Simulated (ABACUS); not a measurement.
Band-structure run of SnS₂ (part 1 of 2)

- system: SnS₂ (P6₃mc, 6 atoms in the cell)
- method: Kohn-Sham DFT of a periodic cell, PBEsol, SG15 ONCV 1.2 PBE, no spin polarisation (ABACUS 3.10.1)

The structure derives from a Materials Project entry.

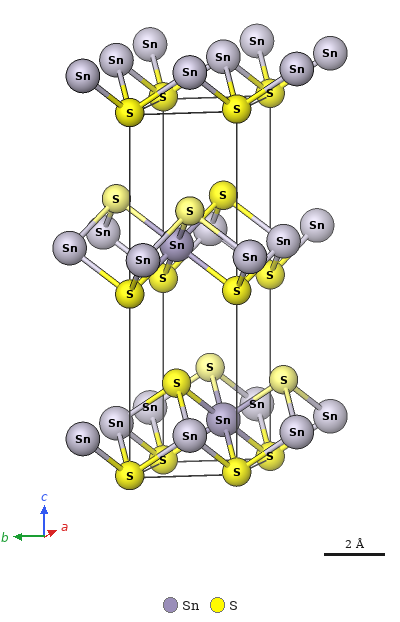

**Figure 1.** The input geometry (ball-and-stick view of the cell of the calculation, seen at an oblique angle; neighbours outside the cell are drawn fainter). An atom can appear more than once, as a periodic image. Near neighbours in the periodic cell (some may lie outside the picture): Sn has 6 S at 2.58 Å; S has 3 Sn at 2.58 Å.

**Input**
```
INPUT_PARAMETERS
suffix              SnS2
calculation         scf
basis_type          pw
pseudo_dir          ./
symmetry            1
dft_functional      pbesol
ecutwfc             73
pseudo_rcut         7
nspin               1
nbands              38
ks_solver           dav
smearing_method     fd
smearing_sigma      0.00367493
scf_thr             1e-08
scf_nmax            100
mixing_type         broyden
mixing_beta         0.7
cal_force           1
cal_stress          1
out_chg             1
out_pot             2
out_elf             1
```

**File STRU**
```
ATOMIC_SPECIES
Sn 118.7100 Sn_ONCV_PBE-1.2.upf
S 32.0600 S_ONCV_PBE-1.2.upf

LATTICE_CONSTANT
1.8897261246

LATTICE_VECTORS
3.6758468805 0.0000000000 0.0000000000
-1.8379234402 3.1833767789 0.0000000000
0.0000000000 0.0000000000 12.3389486200

ATOMIC_POSITIONS
Cartesian

Sn
0.0
2
1.8379234405 1.0611255929 1.5424928307 1 1 1
-0.0000000002 2.1222511860 7.7119671407 1 1 1

S
0.0
4
0.0000000000 0.0000000000 6.2507609591 1 1 1
0.0000000000 0.0000000000 0.0812866491 1 1 1
-0.0000000002 2.1222511860 3.0033509306 1 1 1
1.8379234405 1.0611255929 9.1728252406 1 1 1
```

**File KPT**
```
K_POINTS
0
Gamma
6 6 2 0 0 0
```

Launch command:
```bash
OMP_NUM_THREADS=1 mpirun -np 4 abacus > log
```

**Output**
```
ABACUS v3.10.1

               Atomic-orbital Based Ab-initio Computation at UStc

 ------------------------------------------------------------------------------------

 READING GENERAL INFORMATION
                           global_out_dir = OUT.SnS2/
                           global_in_card = INPUT
                               pseudo_dir = ./
                              orbital_dir =
                                    DSIZE = 4
                                    GSIZE = 1

 READING UNITCELL INFORMATION
                                    ntype = 2
                  lattice constant (Bohr) = 1.88973
              lattice constant (Angstrom) = 1

 READING ATOM TYPE 1
                               atom label = Sn
                      L=0, number of zeta = 1
                      L=1, number of zeta = 1
                      L=2, number of zeta = 1
             number of atom for this type = 2

 READING ATOM TYPE 2
                               atom label = S
                      L=0, number of zeta = 1
                      L=1, number of zeta = 1
                      L=2, number of zeta = 1
             number of atom for this type = 4

                        TOTAL ATOM NUMBER = 6
CARTESIAN COORDINATES ( UNIT =       1.889726124600 Bohr ).
    atom                   x                   y                   z     mag                  vx                  vy                  vz
tauc_Sn1            1.8379234405        1.0611255929        1.5424928307  0.0000        0.0000000000        0.0000000000        0.0000000000
tauc_Sn2           -0.0000000002        2.1222511860        7.7119671407  0.0000        0.0000000000        0.0000000000        0.0000000000
tauc_S1            0.0000000000        0.0000000000        6.2507609591  0.0000        0.0000000000        0.0000000000        0.0000000000
tauc_S2            0.0000000000        0.0000000000        0.0812866491  0.0000        0.0000000000        0.0000000000        0.0000000000
tauc_S3           -0.0000000002        2.1222511860        3.0033509306  0.0000        0.0000000000        0.0000000000        0.0000000000
tauc_S4            1.8379234405        1.0611255929        9.1728252406  0.0000        0.0000000000        0.0000000000        0.0000000000

                          Volume (Bohr^3) = 974.362
                             Volume (A^3) = 144.385

 Lattice vectors: (Cartesian coordinate: in unit of a_0)
             +3.67585                  +0                  +0
             -1.83792            +3.18338                  +0
                   +0                  +0            +12.3389
 Reciprocal vectors: (Cartesian coordinate: in unit of 2 pi/a_0)
            +0.272046           +0.157066                  -0
                   -0           +0.314132                  -0
                   +0                  -0          +0.0810442
 The esolver type has been set to : ksdft_pw

                PAO radial cut off (Bohr) = 7

 Read in pseudopotential file is Sn_ONCV_PBE-1.2.upf
                     pseudopotential type = NC
          exchange-correlation functional = PBE
                 nonlocal core correction = 0
                        valence electrons = 14
                                     lmax = 2
                           number of zeta = 0
                     number of projectors = 6
                           L of projector = 0
                           L of projector = 0
                           L of projector = 1
                           L of projector = 1
                           L of projector = 2
                           L of projector = 2
 XC functional updated to : pbesol
          exchange-correlation functional = PBESOL
                PAO radial cut off (Bohr) = 7

 Read in pseudopotential file is S_ONCV_PBE-1.2.upf
                     pseudopotential type = NC
          exchange-correlation functional = PBE
                 nonlocal core correction = 0
                        valence electrons = 6
                                     lmax = 1
                           number of zeta = 0
                     number of projectors = 4
                           L of projector = 0
                           L of projector = 0
                           L of projector = 1
                           L of projector = 1
 XC functional updated to : pbesol
          exchange-correlation functional = PBESOL
     initial pseudo atomic orbital number = 0

 SETUP THE ELECTRONS NUMBER
            electron number of element Sn = 14
      total electron number of element Sn = 28
             electron number of element S = 6
       total electron number of element S = 24
            AUTOSET number of electrons:  = 52
                           occupied bands = 26
                                   NBANDS = 38
                                   NLOCAL = 54

%%%%%%%%%%%%%%%%%%%%%%%%%%%%%%%%%%%%%%%%%%%%%%%%%%%%%%%%%%%%%%%%%%%%%%%%%%%%%%%%%%%%%%%%%%%%%%%%%%%%%%%%%%
 Warning: the number of valence electrons in pseudopotential > 4 for Sn: [Kr] 4d10 5s2 5p2
 Pseudopotentials with additional electrons can yield (more) accurate outcomes, but may be less efficient.
 If you're confident that your chosen pseudopotential is appropriate, you can safely ignore this warning.
%%%%%%%%%%%%%%%%%%%%%%%%%%%%%%%%%%%%%%%%%%%%%%%%%%%%%%%%%%%%%%%%%%%%%%%%%%%%%%%%%%%%%%%%%%%%%%%%%%%%%%%%%%

 SETUP THE PLANE WAVE BASIS
 energy cutoff for charge/potential (unit:Ry) = 292
            fft grid for charge/potential = [ 40, 40, 128 ]
                        fft grid division = [ 1, 1, 1 ]
        big fft grid for charge/potential = [ 40, 40, 128 ]
                                     nbxx = 51200
                                     nrxx = 51200

 SETUP PLANE WAVES FOR CHARGE/POTENTIAL
                    number of plane waves = 81901
                         number of sticks = 955

 PARALLEL PW FOR CHARGE/POTENTIAL
     PROC   COLUMNS(POT)             PW
        1            239          20481
        2            239          20481
        3            238          20460
        4            239          20479
 --------------- sum -------------------
        4            955          81901
                            number of |g| = 3674
                                  max |g| = 26.4089
                                  min |g| = 0.296036

----------- Double Check Mixing Parameters Begin ------------
mixing_type: broyden
mixing_beta: 0.7
mixing_gg0: 1
mixing_gg0_min: 0.1
mixing_ndim: 8
----------- Double Check Mixing Parameters End ------------

 LATTICE VECTORS: (CARTESIAN COORDINATE: IN UNIT OF A0)
             +3.67585                  +0                  +0
             -1.83792            +3.18338                  +0
                   +0                  +0            +12.3389
                       right hand lattice = 1
                                   NORM_A = 3.67585
                                   NORM_B = 3.67585
                                   NORM_C = 12.3389
                           ALPHA (DEGREE) = 90
                           BETA  (DEGREE) = 90
                           GAMMA (DEGREE) = 120

 The lattice vectors have been changed (STRU_SIMPLE.cif)

(for optimal symmetric configuration:)
                             BRAVAIS TYPE = 4
                     BRAVAIS LATTICE NAME = 04. Hexagonal cell
                                    ibrav = 4
                                    IBRAV = 4
                                  BRAVAIS = HEXAGONAL CELL
                       LATTICE CONSTANT A = 3.67585
                                C/A RATIO = 3.35676
Original cell was already a primitive cell.
                        ROTATION MATRICES = 24
              PURE POINT GROUP OPERATIONS = 6
                   SPACE GROUP OPERATIONS = 12
                                       C2 = 0
                                       C3 = 2
                                       C4 = 0
                                       C6 = 0
                                       S1 = 3
                                       S3 = 0
                                       S4 = 0
                                       S6 = 0
                              POINT GROUP = C_3v
                                       C2 = 1
                                       C3 = 2
                                       C4 = 0
                                       C6 = 2
                                       S1 = 6
                                       S3 = 0
                                       S4 = 0
                                       S6 = 0
               POINT GROUP IN SPACE GROUP = C_6v

 SETUP K-POINTS
                                    nspin = 1
                   Input type of k points = Monkhorst-Pack(Gamma)
                                   nkstot = 72
                       right hand lattice = 1
(for reciprocal lattice: )
                             BRAVAIS TYPE = 4
                     BRAVAIS LATTICE NAME = 04. Hexagonal cell
                                    ibrav = 4
                       right hand lattice = 1
(for k-lattice: )
                             BRAVAIS TYPE = 4
                     BRAVAIS LATTICE NAME = 04. Hexagonal cell
                                    ibrav = 4
                       right hand lattice = 1
                        ROTATION MATRICES = 24
                               nkstot_ibz = 14
K-POINTS REDUCTION ACCORDING TO SYMMETRY
     IBZ    DIRECT_X    DIRECT_Y    DIRECT_Z  WEIGHT  ibz2bz
       1  0.00000000  0.00000000  0.00000000  0.0139       0
       2 -0.16666667  0.16666667  0.00000000  0.0833       1
       3 -0.33333333  0.33333333  0.00000000  0.0833       2
       4  0.50000000  0.50000000  0.00000000  0.0417       3
       5 -0.16666667  0.33333333  0.00000000  0.0833       7
       6  0.50000000  0.33333333  0.00000000  0.1667       8
       7  0.33333333  0.33333333  0.00000000  0.0278      14
       8  0.00000000  0.00000000  0.50000000  0.0139      36
       9 -0.16666667  0.16666667  0.50000000  0.0833      37
      10 -0.33333333  0.33333333  0.50000000  0.0833      38
      11  0.50000000  0.50000000  0.50000000  0.0417      39
      12 -0.16666667  0.33333333  0.50000000  0.0833      43
      13  0.50000000  0.33333333  0.50000000  0.1667      44
      14  0.33333333  0.33333333  0.50000000  0.0278      50

                               nkstot now = 14
[... K-POINTS DIRECT COORDINATES: 14 rows ...]

           k-point number in this process = 14
       minimum distributed K point number = 14
[... stars of the k points ...]

[... K-POINTS CARTESIAN COORDINATES: 14 rows ...]

[... K-POINTS DIRECT COORDINATES: 14 rows ...]

 SETUP PLANE WAVES FOR WAVE FUNCTIONS
     energy cutoff for wavefunc (unit:Ry) = 73
              fft grid for wave functions = [ 40, 40, 128 ]
                    number of plane waves = 14003
                         number of sticks = 301

 PARALLEL PW FOR WAVE FUNCTIONS
     PROC   COLUMNS(POT)             PW
        1             75           3501
        2             75           3501
        3             75           3499
        4             76           3502
 --------------- sum -------------------
        4            301          14003

 SETUP NONLOCAL PSEUDOPOTENTIALS IN PLANE WAVE BASIS
 Sn non-local projectors:
 projector 1 L=0
 projector 2 L=0
 projector 3 L=1
 projector 4 L=1
 projector 5 L=2
 projector 6 L=2
 S non-local projectors:
 projector 1 L=0
 projector 2 L=0
 projector 3 L=1
 projector 4 L=1
      TOTAL NUMBER OF NONLOCAL PROJECTORS = 68

 Init Non-Local PseudoPotential table :
 Init Non-Local-Pseudopotential done.

                                     npwx = 2610

 -------------------------------------------
 SELF-CONSISTENT
 -------------------------------------------
                                 init_chg = atomic

 PW ALGORITHM --------------- ION=   1  ELEC=   1--------------------------------

 Notice: Threshold on eigenvalues was too large.
 hsover_error=0.52 > DRHO=0.345323
 Origin diag ethr = 0.01
 New diag ethr = 0.000664083

 Density error is 0.343024801059
                          Error Threshold = 0.000664083158587
----------------------------------------------------------
     Energy           Rydberg                 eV
----------------------------------------------------------
 E_KohnSham     -322.5977358036      -4389.1673688271
 E_Harris       -328.9723010027      -4475.8977778076
 E_Fermi        0.5038681316         6.8554776298
----------------------------------------------------------

 PW ALGORITHM --------------- ION=   1  ELEC=   2--------------------------------

 Density error is 0.0602198476258
                          Error Threshold = 0.000659663078959
----------------------------------------------------------
     Energy           Rydberg                 eV
----------------------------------------------------------
 E_KohnSham     -322.6889344450      -4390.4081900010
 E_Harris       -320.4495839363      -4359.9402632635
 E_Fermi        0.5254229318         7.1487457329
----------------------------------------------------------
```

Time and hardware: a run of the PBEsol band structure behind this (6 atoms in its input) took 33 s of wall time on 4 MPI ranks of Intel Xeon 6975P-C (Granite Rapids). The host was shared with other jobs.
